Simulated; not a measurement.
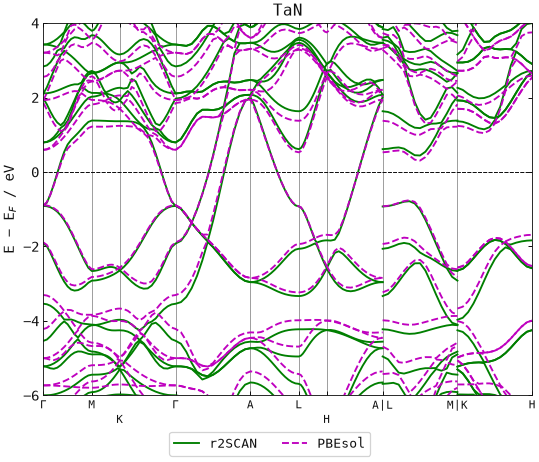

Band structures of TaN, space group P-62m, 6 atoms in the cell (a = 5.196 Å, c = 2.911 Å (hexagonal axes)), by two methods on the same cell. Each is counted from its own Fermi level.

> How do the methods compare?

Both give a metal. Levels within 1 eV of the Fermi level in either run differ by 0.09 eV on average and by 0.20 eV at most (between Γ and M). Filled levels 1 to 5 eV under it lie 0.18 eV deeper on average in r2SCAN than in PBEsol.

Settings. r2SCAN: built-in PAW, no spin polarisation, no spin-orbit coupling, 6×6×9 k mesh, 500 eV cutoff, Fermi-Dirac smearing of 0.05 eV. PBEsol: built-in PAW, no spin polarisation, no spin-orbit coupling, 6×6×9 k mesh, 420 eV cutoff, Fermi-Dirac smearing of 0.05 eV.

The cell is at −4 GPa in PBEsol and 0 GPa in r2SCAN. Spin-orbit coupling is left out, which matters for Ta. The PAW data sets were made with another functional.

Wall-clock times with 6 atoms in the input: r2SCAN band structure, 29 s; PBEsol band structure, 43 s. They ran on one thread of Intel Xeon at 2.3 GHz. Each time covers all that its run computed. The hosts were shared, and the program was a development build.
